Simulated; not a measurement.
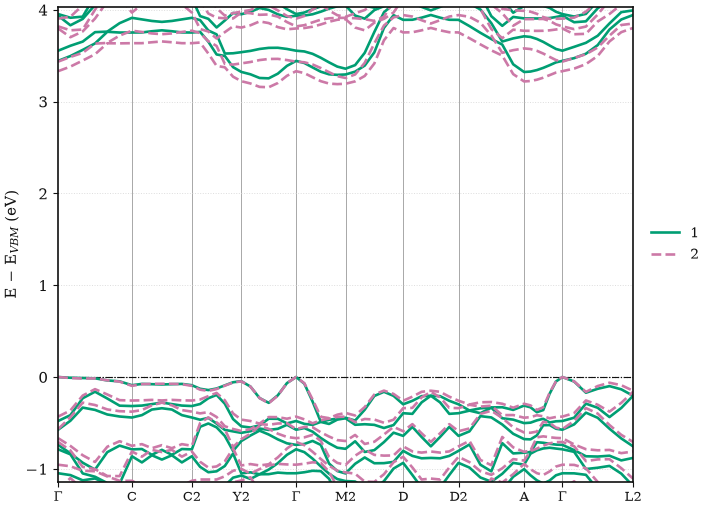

Band structures of ThTi$_{2}$O$_{6}$, space group C2/m (No. 12), 9 atoms in the cell, in two conditions, on a common k axis. Each is counted from its own valence-band top. DFT with PBE, PAW plane waves, no spin polarisation.

Q: Which set of bands belongs to which condition: 13.21 Å³ per atom or 12.71 Å³ per atom?

A: 1: 12.71 Å³ per atom; 2: 13.21 Å³ per atom. At 12.71 Å³ per atom the gap along the path is 3.25 eV, indirect; at 13.21 Å³ per atom the gap along the path is 3.16 eV, indirect.

The atoms aren't at rest in this cell (largest force 1.6 eV/Å), so the relaxed material can differ. Spin-orbit coupling is left out, which matters for Th.

Timing: of two timed runs behind this (inputs of 9 atoms), the shorter needed 87 s of wall time and the longer 1.7 min, on one thread (processor not recorded). The program was a development build.
